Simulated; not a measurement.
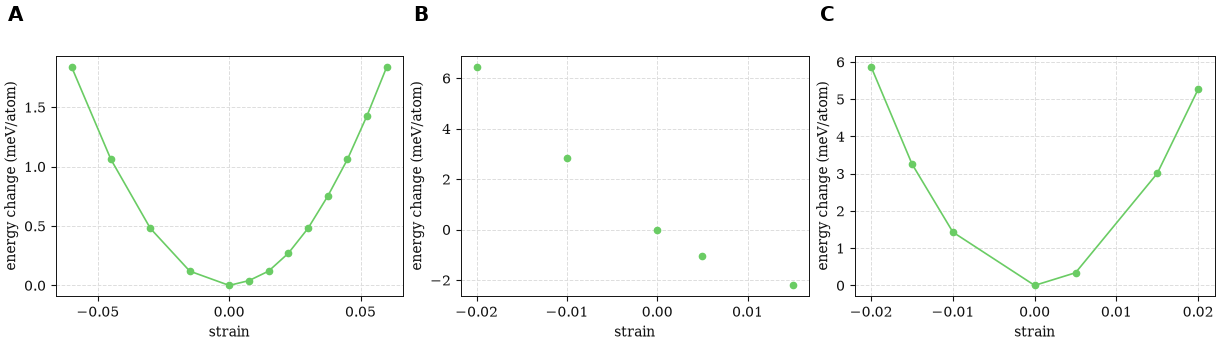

Each panel shows the energy change against strain for one of these solids: Ge, Cmmm (No. 65), 18.4 Å³/atom, strain pattern [1, -1, 0, 0, 0, 0]; NiO₂, P6_3/mmc (No. 194), 12.1 Å³/atom, strain pattern [0, 1, 0, 0, 0, 0]; W₃O, Pm-3n (No. 223), 14.1 Å³/atom, strain pattern [0, 0, 0, 0, 0, 1].

Method: homogeneous strain of a crystal along one Voigt pattern with engineering shear, fractional coordinates fixed, by plane-wave density functional theory with PAW datasets, free energies less that of the undisturbed cell, pressure positive in compression; scalar-relativistic. Level: PBEsol, no spin polarisation.

Question: Which panel belongs to which solid?

Answer: A is W₃O (energy change from 0.00 meV/atom to 1.84 meV/atom); B is Ge (energy change from −2.21 meV/atom to 6.45 meV/atom); C is NiO₂ (energy change from 0.00 meV/atom to 5.87 meV/atom).

For NiO₂, limits of the calculation: run without spin, though Ni often carries a moment.

For W₃O, limits of the calculation: no spin polarisation, a magnetic state may lie lower.

Time and hardware: 21 of the runs behind this (PBEsol single point; inputs of 2 to 8 atoms) needed 26 s to 1.8 min of wall time each (median 40 s), on 1 to 2 threads of Intel Xeon at 2.5 GHz (Skylake/Cascade Lake). The hosts were shared, so the times are rough. The program was a development build.
